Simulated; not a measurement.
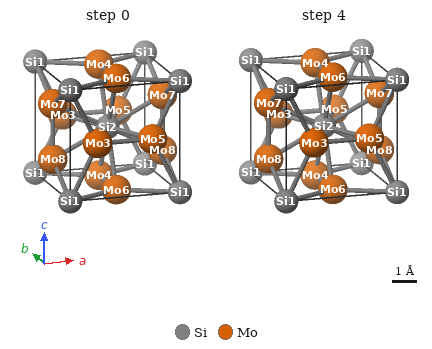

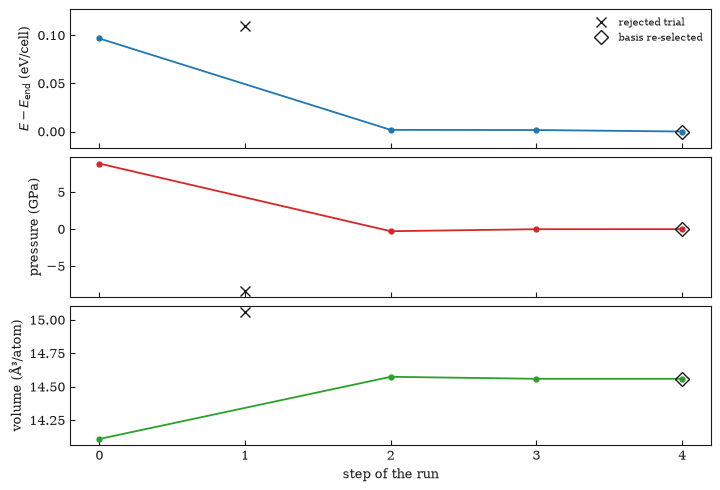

First and last geometry of a relaxation of a crystal of SiMo3 (set up in Pm-3n), with the history of the run. A ball-and-stick model of the cell of the calculation, seen slightly off an axis.

The start goes back to a measured structure.

These are results of DFT, PAW plane waves, r2SCAN, not measurements.

Input
```yaml
crystal:
  lattice:
    - [4.83279106, 0.0, 0.0]
    - [0.0, 4.83279106, 0.0]
    - [0.0, 0.0, 4.83279106]
  atoms:
    - { symbol: Si, position: [0.0, 0.0, 0.0] }
    - { symbol: Si, position: [0.5, 0.5, 0.5] }
    - { symbol: Mo, position: [0.25, 0.0, 0.5] }
    - { symbol: Mo, position: [0.5, 0.75, 0.0] }
    - { symbol: Mo, position: [0.75, 0.0, 0.5] }
    - { symbol: Mo, position: [0.5, 0.25, 0.0] }
    - { symbol: Mo, position: [0.0, 0.5, 0.75] }
    - { symbol: Mo, position: [0.0, 0.5, 0.25] }
  symmetry: { tolerance: 0.0003 }
kpoints:
  mp_grid: { grid: [7, 7, 7], shift: [0, 0, 0] }
magnetization:
  spin_polarized: false
scf:
  occupations: { method: fermi_dirac }
  lower_state_search: "off"
hamiltonian:
  pseudopotentials: { kind: paw }
  xc: r2scan
basis:
  ecutwfc: 500
  fft_grid_basis: typed
relax:
  max_steps: 60
  cell: { p_target: 0.0 }
output:
  forces: true
  stress: true
  eigenvalues: true
  bader: true
  populations: true
  elf: true
  write_potential: true
  volumetric_format: npy
  dos:
    e_range: [-12, 8]
    de: 0.05
    projected: { site_lists: { Mo: [Mo], Si: [Si] } }
checkpoint:
  read: saved_state
```

Launched with:
```bash
dft run input.yaml --threads 2 --pin off --max-ram 3584MiB --backend cpu --events-out ev --progress --plain --runs-dir out
```

**Did the run converge, and what did it change?**

It converged. The atoms keep their places relative to the cell (all moves are under 0.005 Å). The drawn cell changes as follows: a = b = c 4.833 → 4.884 Å (+1.1 %); the volume changes by +3.2 %. Among the contacts that change: Mo3–Mo4 2.959 → 2.991 Å, Si1–Mo3 2.702 → 2.730 Å, Mo3–Mo5 2.416 → 2.442 Å. The space group stays Pm-3n (No. 223). Over 2 accepted moves (4 points after the start) the energy falls by 96.7 meV per cell of the calculation. All forces vanish by symmetry, so only the cell relaxes. The pressure goes from 8.85 to −0.01 GPa. The line search rejected the trial step at point 1 of the run, counted from 0. At 1 point the geometry stayed and the basis and grid were re-selected for the new cell (energy shift of 1.5 meV per cell of the calculation at most each time).

Run time: the run behind this (8 atoms in its input) took 83 s of wall time on 2 threads of Arm Neoverse V1, with a peak memory of 0.66 GiB. The host was shared with other jobs. The program was a development build.
